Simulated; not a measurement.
The calculation's input:

```
crystal:
  lattice:
    - [2.8811175985, 0.0, 0.0]
    - [-1.4405587992, 2.4951210316, 0.0]
    - [0.0, 0.0, 4.6486395376]
  atoms:
    - { symbol: Ti, position: [0.0, 0.0, 0.0] }
    - { symbol: Al, position: [0.3333333333, 0.6666666667, 0.5] }
basis:
  ecutwfc: 420
kpoints:
  mp_grid: { grid: [12, 12, 8] }
hamiltonian:
  xc: pbe
scf:
  occupations: { method: gaussian, width: 0.15 }
output:
  forces: true
  stress: true
  eigenvalues: true
  write_density: true
  write_potential: true
  elf: true
  volumetric_format: npy
```

Run with:

```sh
dft run input.yaml --threads 1 --pin off --max-ram 2560MiB --backend cpu --events-out ev --progress --plain --runs-dir out
```

Below, planes, directions and counts refer to the conventional cell (a = 2.88 Å, b = 2.88 Å, c = 4.65 Å, α = 90.00°, β = 90.00°, γ = 120.00°).

Space group P-6m2; a cell that goes back to a database of computed crystals (as listed there, or changed since), not necessarily the ambient phase; computed without spin polarisation.

Method: DFT PBE, scalar-relativistic, plane waves, PAW.

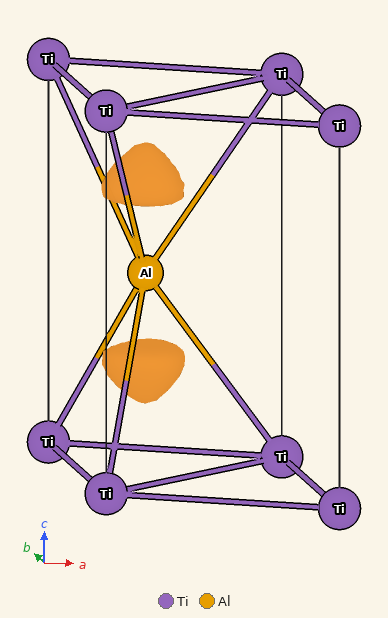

TiAl. Isosurface of the electron localisation function at 0.75 (orange), seen slightly off an axis. Core shells and regions of very low density are left out. Sticks mark near contacts.

In a PAW calculation such maps are meaningful between the atoms, not at the nuclei.

Where are the electrons localised?

The surface consists of two pockets between the atoms, centred on no nucleus (multi-centre or interstitial), counted in one cell of 2 atoms. Regions shared between cells count once.

Values along some short contacts:
Ti–Al (2.86 Å): the ELF is about 0.40 at the midpoint. Ti–Ti (2.88 Å): the ELF is about 0.25 at the midpoint; no localised pair shows between them.

Timing: the PBE single point behind this (2 atoms in its input) took 3.7 s of wall time on one thread of Arm Neoverse V2, with a peak memory of 0.33 GiB. The host was shared, and the program was a development build.
